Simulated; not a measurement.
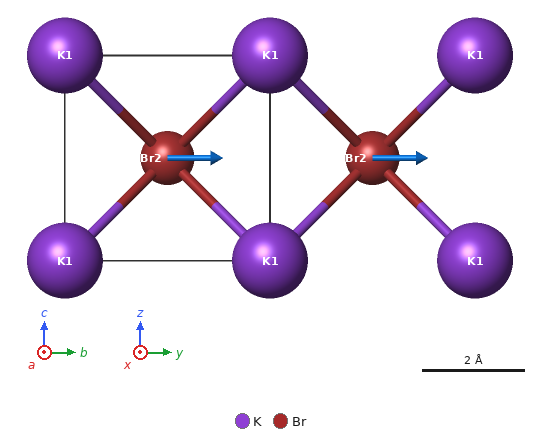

A scan of a crystal of KBr (Pm-3m): the whole Br sublattice is shifted rigidly, along Cartesian [0 1 0], all else fixed. The picture shows the reference cell. The blue arrows give the direction of positive displacement. A ball-and-stick model of the cell of the calculation, repeated 2 × 2 × 1 with one cell outlined, seen along the a axis.

The calculation used an electronic-structure code, DFT LDA, scalar-relativistic, plane waves, PAW. (plane-wave cutoff 420 eV; k-point mesh 6 × 6 × 6; occupations gaussian; smearing width 0.05 eV; no spin polarisation). Energies (free energies at the smearing named) are counted from the cell as listed in its source, which wasn't relaxed.

```
CELL_PARAMETERS angstrom
4.04350 0.00000 0.00000
0.00000 4.04350 0.00000
0.00000 0.00000 4.04350
ATOMIC_POSITIONS crystal
K 0.00000 0.00000 0.00000
Br 0.50000 0.50000 0.50000
```

Q: Predict the energy profile (the displacement: −0.5000, −0.3750, −0.2500, −0.1250, 0.0000, 0.0625, 0.1250, 0.1875, 0.2500, 0.3125, 0.3750, 0.4375, 0.5000 Å).

A:
```
displacement (Å)  energy change (meV/cell)
         −0.5000                      39.0
         −0.3750                      20.9
         −0.2500                       8.9
         −0.1250                       2.2
          0.0000                       0.0
          0.0625                       0.5
          0.1250                       2.2
          0.1875                       4.9
          0.2500                       8.9
          0.3125                      14.2
          0.3750                      20.9
          0.4375                      29.1
          0.5000                      39.0
```

Points that are alike by symmetry were computed once.

Of the computed points the lowest is at the displacement 0.00 Å, 0.0 meV/cell. A fit over the points gives a curvature at zero of about 0.28 eV/Å² per cell. The well is symmetric. At the highest point the shortest interatomic distance is 3.24 Å, against 3.50 Å in the reference. The distortion takes the space group from Pm-3m to P4mm.

Timing: 9 of the runs behind this (LDA single point; inputs of 2 atoms) took 0.96 to 2.6 s of wall time each (median 2.5 s), on one thread (processor not recorded). The program was a development build.
